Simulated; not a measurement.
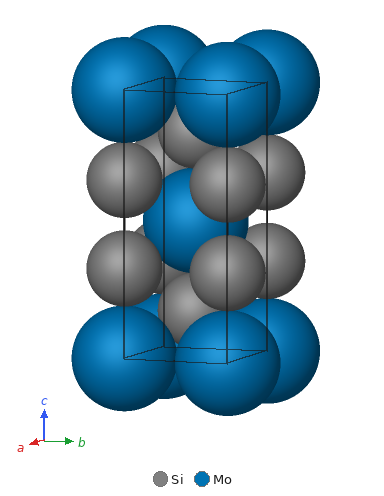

View slightly off an axis, drawn as a space-filling model. The conventional unit cell is outlined; an atom on or near a face, edge or corner is repeated at each equivalent position.

Si₂Mo, space group I4/mmm (No. 139), a = 3.217 Å, b = 3.217 Å, c = 7.873 Å, α = 90.00°, β = 90.00°, γ = 90.00°. Starting structure: a structure as deposited in the Crystallography Open Database. Earlier steps of the study may have refined or changed the cell and positions. A calculation with the program used it as input.

This one geometry was computed with an electronic-structure code (DFT, plane waves, PAW) at four levels of theory: PBE, r2SCAN, PBEsol and PBE with spin-orbit coupling.

Which level gives the highest pressure at this volume, and what does that say about its equilibrium volume?

Highest: PBE (0.0 GPa) and PBE with spin-orbit coupling (0.0 GPa), which points to the largest equilibrium volume. Lowest, with the smallest volume: PBEsol (-4.9 GPa). Levels within 0.5 GPa of each other can't be told apart.

How does the band gap change with the level of theory?

All levels give a metal.

Collect the results in a table.

| level | cutoff (eV) | k-mesh of the run's cell | gap (eV) | pressure (GPa) |
| --- | --- | --- | --- | --- |
| PBE | 420 | 18×18×18 | metal | 0.0 |
| r2SCAN | 500 | 18×18×18 | metal | -3.6 |
| PBEsol | 420 | 18×18×18 | metal | -4.9 |
| PBE with spin-orbit coupling | 420 | 18×18×18 | metal | 0.0 |

Gaps are taken on the k-mesh, the band path or extra points of each run.

Wall-clock times with 3 atoms in the input: PBE single point, 61 s; PBEsol single point, 67 s; PBE single point with spin-orbit coupling, 1.8 min; r2SCAN single point, 1.8 min. They ran on one thread of Intel Xeon Platinum 8488C (Sapphire Rapids). Launch command: `dft run input.yaml --threads 1 --pin off --max-ram 2560MiB --backend cpu --events-out ev --progress --plain --runs-dir out`. Each time covers all that its run computed. The hosts were shared, so the times are rough. The program was a development build.
